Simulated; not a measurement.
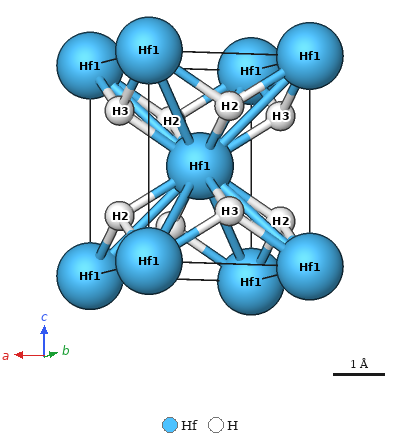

**Figure 1.** The starting structure (ball-and-stick view of the cell 2 times as large as that of the calculation, set on its symmetry axes, seen at an oblique angle; atoms are numbered from 1 in the order of the input).

# HfH2: geometry relaxation

System: HfH2 (I4/mmm, 3 atoms in the cell).
Method: DFT r2SCAN, scalar-relativistic, plane waves, PAW, no spin polarisation.

The structure derives from an entry of the Crystallography Open Database. Figures and captions count atoms from 1; the log counts them from 0 in places.

## Input
```yaml
crystal:
  lattice:
    - [-1.7006083466, 1.7006083466, 2.1008849283]
    - [1.7006083466, -1.7006083466, 2.1008849283]
    - [1.7006083466, 1.7006083466, -2.1008849283]
  atoms:
    - { symbol: Hf, position: [0.0, 0.0, 0.0] }
    - { symbol: H, position: [0.75, 0.25, 0.5] }
    - { symbol: H, position: [0.25, 0.75, 0.5] }
basis:
  ecutwfc: 500
kpoints:
  mp_grid: { grid: [16, 16, 16] }
hamiltonian:
  xc: r2scan
scf:
  occupations: { method: gaussian, width: 0.1 }
output:
  forces: true
  stress: true
  eigenvalues: true
relax:
  adjacent_minimum: "off"
  f_tol: 0.01
  max_steps: 30
  cell: { stress_tol: 0.1, fix: [volume] }
```

Command:
```bash
dft run input.yaml --threads 1 --pin off --max-ram 2560MiB --backend cpu --events-out ev --progress --plain --runs-dir out
```

## Log
```
Engine: dft, x86_64-unknown-linux-gnu
Pseudopotentials: kind: paw
Pseudopotential: Hf, paw, valence charge 26, recommended cutoff 500 eV (meta_gga), Hf.paw
Pseudopotential: H, paw, valence charge 1, recommended cutoff 500 eV (meta_gga), H.paw
Functional definition: r2SCAN
  parameter k0 = 0.174
  parameter k1 = 0.065
  parameter a1 = 4.9479
  exchange = r2scan_x(k0 = k0, k1 = k1, a1 = a1)
  correlation = r2scan_c
Crystal: 3 atoms, lattice volume = 24.304 Å³
Basis set: ecut = 500 eV, 619 PW (Γ), exchange–correlation on 96×96×96 points (64 copies of the dense FFT grid, shifted against one another)
Bands: 18, of which v1, the nominal top of the filled ones, is band 14 counted from 1 (13 counted from 0)
Symmetry: 16 space group operations
Space group: I4/mmm (ITA 139), of the structure as read, at distance tolerance 2.9e-5 Å
k-points: 349 of 4096
Non-local potential: Hf, projectors of the file, l = 0: 3, l = 1: 2, l = 2: 2, l = 3: 3
Non-local potential: H, projectors of the file, l = 0: 2, l = 1: 1
PAW form: soft (Blöchl's): semilocal exchange-correlation on the pseudo side does not see the compensation charge
PAW frozen core: Hf, regenerated for the run's functional (the file was generated under x = pbe(κ = 0.804, μ = 0.2195149727645171), c = pbe(β = 0.06672455060314922))
PAW one-centre angular grid: Hf, 974 points (default); XC on 160 Gauss nodes
PAW one-centre angular grid: H, 302 points (default); XC on 160 Gauss nodes
Initial density: superposition of atomic densities (neutral atoms: chi_scale 0, normalization atom), corrected by the library's trained network
Initial wavefunctions: pseudopotential atomic-orbital guess
Functional: x = r2scan, c = r2scan; τ floored in thin density (d = 2e-4 eV/Å³)
SCF iter   1: F=—  HF=-15766.481389 eV  |F-HF|=—  |Δ(HF+E_count)|=         —  Δρ=7.31e-3  dr2=8.16e-3  dr2_τ=3.97e-2  ethr=1.77e-3  ⟨swp⟩=4.5  Hψ=25535  notcnv=0
preconditioner: auto → Kerker (q_TF=auto, 2.793 Å⁻¹)  [metal: Δε(μ)=0.044 eV  Ē_g=19.819 eV  σ=0.100 eV  W_gap=0.24  n_scr=12 (ndim 8)  ℏωp=38.4 eV  f_vac=0.000  D(μ)=0.43/eV (n_scr^D=0)]
SCF iter   2: F=—  HF=-15766.505196 eV  |F-HF|=—  |Δ(HF+E_count)|=   2.38e-2  Δρ=4.25e-3  dr2=2.61e-3  dr2_τ=8.28e-4  ethr=2.91e-5  ⟨swp⟩=2.9  Hψ=17171  notcnv=0  defer=1
SCF iter   3: F=—  HF=-15766.505086 eV  |F-HF|=—  |Δ(HF+E_count)|=   1.11e-4  Δρ=3.29e-3  dr2=1.53e-3  dr2_τ=1.00e-4  ethr=9.33e-6  ⟨swp⟩=2.7  Hψ=12274  notcnv=0  defer=1
SCF iter   4: F=—  HF=-15766.505507 eV  |F-HF|=—  |Δ(HF+E_count)|=   4.21e-4  Δρ=1.29e-3  dr2=2.15e-4  dr2_τ=1.45e-5  ethr=5.47e-6  ⟨swp⟩=2.0  Hψ=10901  notcnv=0  defer=1
SCF iter   5: F=—  HF=-15766.505616 eV  |F-HF|=—  |Δ(HF+E_count)|=   1.09e-4  Δρ=2.81e-4  dr2=9.47e-6  dr2_τ=7.48e-7  ethr=7.67e-7  ⟨swp⟩=2.0  Hψ=7393  notcnv=0  defer=1
SCF iter   6: F=—  HF=-15766.505620 eV  |F-HF|=—  |Δ(HF+E_count)|=   4.37e-6  Δρ=4.49e-5  dr2=2.94e-7  dr2_τ=1.12e-7  ethr=3.38e-8  ⟨swp⟩=2.0  Hψ=10994  notcnv=0  defer=1
SCF iter   7: F=-15766.505620 eV  HF=-15766.505620 eV  |F-HF|=2.41e-8  |Δ(HF+E_count)|=   7.99e-8  Δρ=1.58e-5  dr2=5.13e-8  dr2_τ=1.75e-9  ethr=3.57e-10  ⟨swp⟩=6.0  Hψ=29956  notcnv=0
SCF 1 converged in 7 iterations: F = -15766.505620 eV  dr2 = 5.13e-8
  greatest PAW one-centre occupation: 0.998 electrons in one spin orbital (limit 2), on the Hf atom at site 0 (counted from 0), in its partial waves of l = 3
relax step   1: F+E_penalty+E_count = -15766.50562019 eV  Δ(F+E_penalty+E_count) = +0.000e0 eV  max|allowed force component| = 2.168e-19 eV/Å  Δτ_max = 0.0000 Å  P = +10.728 GPa  Ω = 24.304 Å³  fix = [volume]  reactions: volume +10.728 GPa  (7 SCF iters, dr2 threshold 1.00e-7 eV, accepted)
Basis set: ecut = 500 eV, 627 PW (Γ), exchange–correlation on 96×96×96 points (64 copies of the dense FFT grid, shifted against one another)
Initial density: handed on by an earlier stage of this run
Initial wavefunctions: those handed on with the density
iter 1 solved again at ethr=7.48e-8 eV; its pass at ethr=3.10e-3 eV (dr2=2.09e-5 eV) is discarded
SCF iter   1: F=—  HF=-15766.504886 eV  |F-HF|=—  |Δ(HF+E_count)|=         —  Δρ=5.87e-4  dr2=2.60e-5  dr2_τ=8.93e-4  ethr=7.48e-8  ⟨swp⟩=3.0  Hψ=37712  notcnv=0
preconditioner: auto → Kerker (q_TF=auto, 2.793 Å⁻¹)  [metal: Δε(μ)=0.011 eV  Ē_g=19.616 eV  σ=0.100 eV  W_gap=0.06  n_scr=12 (ndim 8)  ℏωp=38.4 eV  f_vac=0.000  D(μ)=0.49/eV (n_scr^D=0)]
SCF iter   2: F=—  HF=-15766.505851 eV  |F-HF|=—  |Δ(HF+E_count)|=   9.65e-4  Δρ=3.24e-4  dr2=1.02e-5  dr2_τ=2.64e-6  ethr=7.48e-8  ⟨swp⟩=2.6  Hψ=11402  notcnv=0
SCF iter   3: F=—  HF=-15766.505857 eV  |F-HF|=—  |Δ(HF+E_count)|=   5.68e-6  Δρ=1.91e-4  dr2=4.13e-6  dr2_τ=1.89e-7  ethr=3.65e-8  ⟨swp⟩=1.1  Hψ=6320  notcnv=0
SCF iter   4: F=-15766.505861 eV  HF=-15766.505861 eV  |F-HF|=1.54e-7  |Δ(HF+E_count)|=   4.06e-6  Δρ=3.68e-5  dr2=2.49e-7  dr2_τ=1.11e-8  ethr=1.07e-9  ⟨swp⟩=4.1  Hψ=29986  notcnv=0
SCF 2 converged in 4 iterations: F = -15766.505861 eV  dr2 = 2.49e-7
relax step   2: F+E_penalty+E_count = -15766.50586076 eV  Δ(F+E_penalty+E_count) = -2.406e-4 eV  max|allowed force component| = 1.807e-19 eV/Å  Δτ_max = 0.0000 Å  P = +10.585 GPa  Ω = 24.304 Å³  energy of the carried Pulay correction = +9.795e-7 eV  fix = [volume]  reactions: volume +10.585 GPa  (4 SCF iters, dr2 threshold 3.00e-7 eV, accepted)
Initial wavefunctions: pseudopotential atomic-orbital guess (no wavefunctions were taken with the density)
iter 1 solved again at ethr=6.80e-9 eV; its pass at ethr=3.10e-3 eV (dr2=1.90e-6 eV) is discarded
SCF iter   1: F=—  HF=-15766.505858 eV  |F-HF|=—  |Δ(HF+E_count)|=         —  Δρ=5.01e-5  dr2=2.57e-7  dr2_τ=1.92e-8  ethr=6.80e-9  ⟨swp⟩=3.3  Hψ=45174  notcnv=0
preconditioner: auto → Kerker (q_TF=auto, 2.793 Å⁻¹)  [metal: Δε(μ)=0.010 eV  Ē_g=19.616 eV  σ=0.100 eV  W_gap=0.05  n_scr=12 (ndim 8)  ℏωp=38.4 eV  f_vac=0.000  D(μ)=0.49/eV (n_scr^D=0)]
SCF iter   2: F=—  HF=-15766.505860 eV  |F-HF|=—  |Δ(HF+E_count)|=   1.50e-6  Δρ=3.15e-5  dr2=1.35e-7  dr2_τ=2.37e-8  ethr=9.19e-10  ⟨swp⟩=2.1  Hψ=10042  notcnv=0
SCF iter   3: F=—  HF=-15766.505861 eV  |F-HF|=—  |Δ(HF+E_count)|=   6.45e-7  Δρ=9.43e-6  dr2=1.82e-8  dr2_τ=2.24e-9  ethr=4.82e-10  ⟨swp⟩=2.0  Hψ=10939  notcnv=0
SCF iter   4: F=—  HF=-15766.505861 eV  |F-HF|=—  |Δ(HF+E_count)|=   7.70e-8  Δρ=6.88e-6  dr2=9.95e-10  dr2_τ=2.77e-9  ethr=6.51e-11  ⟨swp⟩=2.0  Hψ=11182  notcnv=0
SCF iter   5: F=-15766.505861 eV  HF=-15766.505861 eV  |F-HF|=6.91e-11  |Δ(HF+E_count)|=   7.42e-8  Δρ=5.54e-7  dr2=6.74e-11  dr2_τ=4.91e-12  ethr=1.00e-12  ⟨swp⟩=3.3  Hψ=25421  notcnv=0
SCF 3 converged in 5 iterations: F = -15766.505861 eV  dr2 = 6.74e-11
relax step   3: F+E_penalty+E_count = -15766.50586058 eV  Δ(F+E_penalty+E_count) = +1.779e-7 eV  max|allowed force component| = 1.084e-19 eV/Å  Δτ_max = 0.0000 Å  P = +10.586 GPa  Ω = 24.304 Å³  fix = [volume]  reactions: volume +10.586 GPa  stress off target by 8.74e-2 GPa on what of the cell is left free  SCF on the basis re-selected at this cell (its energy is not comparable with the rows above)  (5 SCF iters)
```

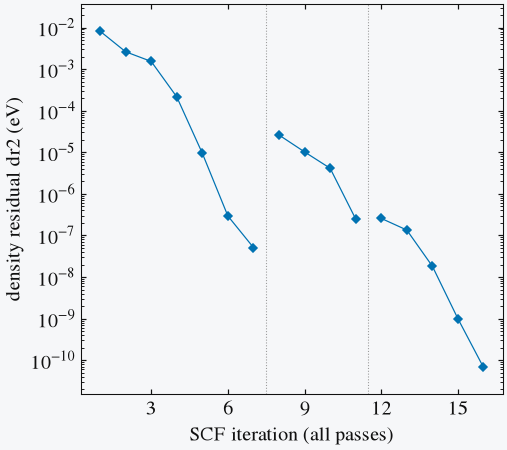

**Figure 2.** Convergence of the self-consistent field: density residual dr2 against the SCF iteration. The dotted lines part the SCF passes of the relaxation: geometry steps, rejected trials and re-solves on a re-selected basis. The passes take 7, 4 and 5 iterations.

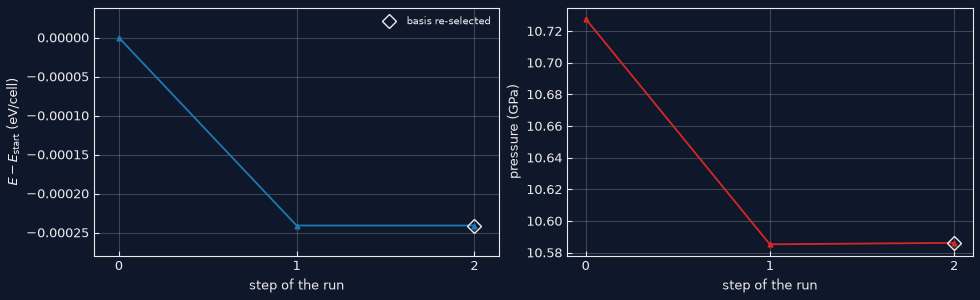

**Figure 3.** Progress of the relaxation, step by step (the first geometry is step 0 here and step 1 in the log).

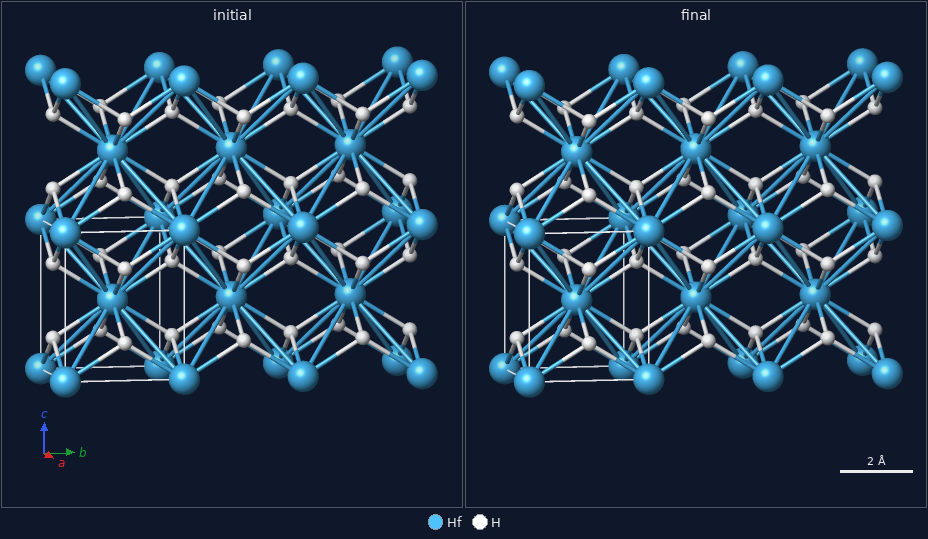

**Figure 4.** Before (left) and after (right) the relaxation, at one scale (ball-and-stick view of the cell 2 times as large as that of the calculation, set on its symmetry axes, repeated 1 × 3 × 2, seen slightly off an axis). After 1 geometry step the energy has fallen by 0.2 meV per cell of the calculation. All forces vanish by symmetry, so only the cell relaxes. The pressure goes from 10.73 to 10.59 GPa. No atom moves by more than 0.005 Å relative to the cell. The drawn cell changes at constant volume: a = b 3.401 → 3.412 Å (+0.3 %), c 4.202 → 4.176 Å (−0.6 %). The space group stays I4/mmm (No. 139). A last SCF at the same geometry on a re-selected plane-wave basis shifts the energy by next to nothing (0.0 meV per cell of the calculation). (Atoms are counted from 1 in the order of the input.)

```
basis re-selected at this cell: Δ(F+E_penalty+E_count) = +1.779e-7 eV, ΔP = +0.001 GPa vs the last step (what re-selecting the basis moved, of the pressure what is left beyond the Pulay correction that the steps carried, after the strain that the cell walked since its last selection, with what the two solves' SCF thresholds leave and, on support functions, any second-order correction that the steps lacked; it is no measure of the basis error at this ecutwfc). This SCF's stress stands 8.74e-2 GPa from its target on what of the cell is left free (relax.cell.stress_tol is 1.00e-1 GPa) and its largest allowed force component is 1.08e-19 eV/Å (relax.f_tol is 1.00e-2 eV/Å): within both
SCF converged after 5 iterations
Free energy (F): -15766.505861 eV
Harris-Foulkes:  -15766.505861 eV  (|F-HF|=6.91e-11)
Internal energy: -15766.503412 eV  (E = F + TS)
E sigma→0 (E₀):  -15766.504636 eV
Entropy (-TS):   -0.002449 eV (-0.816 meV/atom)
Fermi energy:    20.032950 eV
--- Per-component energies (eV) ---
  E_band       = 28.594253
  E_kinetic    = 457.511550
  E_local      = -5138.865420  (includes V_loc(G=0)·N_el)
  E_nonlocal   = -1245.470549
  E_hartree    = 2420.967655
  E_xc         = -304.008159
  E_vxc        = -322.424937  (∫ρ·V_xc dr)
  E_paw        = -6953.274362  (= ΣΔE_a)
  E_vpaw       = 1420.101861  (= ΣTr[D̂ρ^β])
  E_aug_tail   = -0.000876  (compensation charges beyond the density's cutoff)
  E_vtau       = 15.807523  (kinetic-family band-sum trace: ∫τ·v_τ [+ j·A + Jᵃ·Aᵃ] dr)
  E_ewald      = -5003.684773
  E_core_change = 0.321522  (= ΣΔE_core)
  E_smearing   = -0.002449  (= −TS)
  E_closure    = 0.000000  (closes the sum)
  Σ components = -15766.505861   (vs F -15766.505861, Δ=0.00e0)
--- Forces (eV/Å), atoms counted from 1 ---
  atom   1  Hf     0.00000000     0.00000000    -0.00000000
  atom   2  H      0.00000000    -0.00000000     0.00000000
  atom   3  H     -0.00000000    -0.00000000     0.00000000
  max |Σ_I F_I| component: 3.25e-19 eV/Å
--- Stress (GPa, compression-positive) ---
       10.542458      -0.000000      -0.000000
       -0.000000      10.542458      -0.000000
        0.000000      -0.000000      10.673542
  P = ⅓ Tr σ = 10.5862 GPa (105.862 kbar)
--- Band table (eV; the first three rows and the last of 349) ---
  k-point 0: bands = ["-44.1810", "-11.9643", "-11.9643", "-11.9029", "7.2752", "7.4172", "7.4172", "7.4374", "7.4707", "7.4707", "7.5004", "7.6034", "18.4909", "19.4898", "19.4898", "20.7088", "21.9404", "23.6921"]
  k-point 1: bands = ["-44.1786", "-11.9967", "-11.9688", "-11.9138", "7.2798", "7.4107", "7.4186", "7.4379", "7.4683", "7.4691", "7.4980", "7.7625", "17.4699", "19.6240", "20.6686", "20.7721", "21.7867", "23.5455"]
  k-point 2: bands = ["-44.1718", "-12.0877", "-11.9815", "-11.9450", "7.2936", "7.4070", "7.4224", "7.4393", "7.4625", "7.4647", "7.4914", "8.2115", "16.2374", "20.0227", "20.9656", "21.1677", "22.3689", "23.4299"]
  k-point 348: bands = ["-44.0930", "-12.6252", "-12.3324", "-12.3324", "7.3975", "7.4114", "7.4231", "7.4231", "7.4514", "7.4729", "7.4729", "11.2207", "15.4638", "15.7200", "25.1850", "25.3220", "25.3220", "26.1194"]
--- Relaxed structure (2 steps of the walk, 2 accepted, 1 SCFs on fresh bases) ---
  F+E_penalty+E_count = -15766.50586058 eV   max|allowed force component| = 1.084e-19 eV/Å   (the final SCF, on the basis selected at the relaxed cell)
  cell:  # Å, volume = 24.3036 Å³
    - [-1.705940981434973, 1.705940981434973, 2.0877710608915545]
    - [1.705940981434973, -1.705940981434973, 2.0877710608915545]
    - [1.705940981434973, 1.705940981434973, -2.0877710608915545]
  atoms:
    - { symbol: Hf, position: [7.387175334524706e-71, 6.783171398124774e-36, 6.783171398124774e-36] }
    - { symbol: H, position: [0.75, 0.25000000000000006, 0.5] }
    - { symbol: H, position: [0.25000000000000006, 0.75, 0.5] }
```

## Trajectory as extended XYZ (Å, eV, eV/Å), 3 frames, from step=1 to step=3
```
3
Lattice="-1.7006 1.7006 2.1009 1.7006 -1.7006 2.1009 1.7006 1.7006 -2.1009" Properties=species:S:1:pos:R:3:forces:R:3 step=1 energy=-15766.50562 pressure_GPa=10.73
Hf    0.0000    0.0000    0.0000    0.0000   0.0000   0.0000
H     0.0000    1.7006    1.0504    0.0000   0.0000   0.0000
H     1.7006    0.0000    1.0504    0.0000   0.0000   0.0000
3
Lattice="-1.7059 1.7059 2.0878 1.7059 -1.7059 2.0878 1.7059 1.7059 -2.0878" Properties=species:S:1:pos:R:3:forces:R:3 step=2 energy=-15766.50586 pressure_GPa=10.59
Hf    0.0000    0.0000    0.0000    0.0000   0.0000   0.0000
H     0.0000    1.7059    1.0439    0.0000   0.0000   0.0000
H     1.7059    0.0000    1.0439    0.0000   0.0000   0.0000
3
Lattice="-1.7059 1.7059 2.0878 1.7059 -1.7059 2.0878 1.7059 1.7059 -2.0878" Properties=species:S:1:pos:R:3:forces:R:3 step=3 energy=-15766.50586 pressure_GPa=10.59
Hf    0.0000    0.0000    0.0000    0.0000   0.0000   0.0000
H     0.0000    1.7059    1.0439    0.0000   0.0000   0.0000
H     1.7059    0.0000    1.0439    0.0000   0.0000   0.0000
```

## Results in brief

| quantity | value |
| --- | --- |
| outcome | converged |
| space group (tolerance 0.01 Å) | I4/mmm (139) |
| electrons treated | 28 |
| free energy | −15766.5059 eV |
| Fermi energy | 20.033 eV |
| gap on the k-point mesh | none (metallic) |
| pressure | 10.59 GPa |
| final volume | 24.30 Å³ |
| largest force (length of the vector) at the end | under 0.001 eV/Å |
| final cell | a = 3.190 Å, b = 3.190 Å, c = 3.190 Å, α = 115.35°, β = 115.35°, γ = 98.26° |
| hardware | 1 thread of Intel Xeon (Granite Rapids), 360 GiB of memory available, shared host |
| wall time | 35 s |
| peak memory | 0.64 GiB |

## Remarks

Spin–orbit coupling is left out, which matters for Hf. The cell is under a pressure of 10.6 GPa at this level, so it is not at its equilibrium volume.
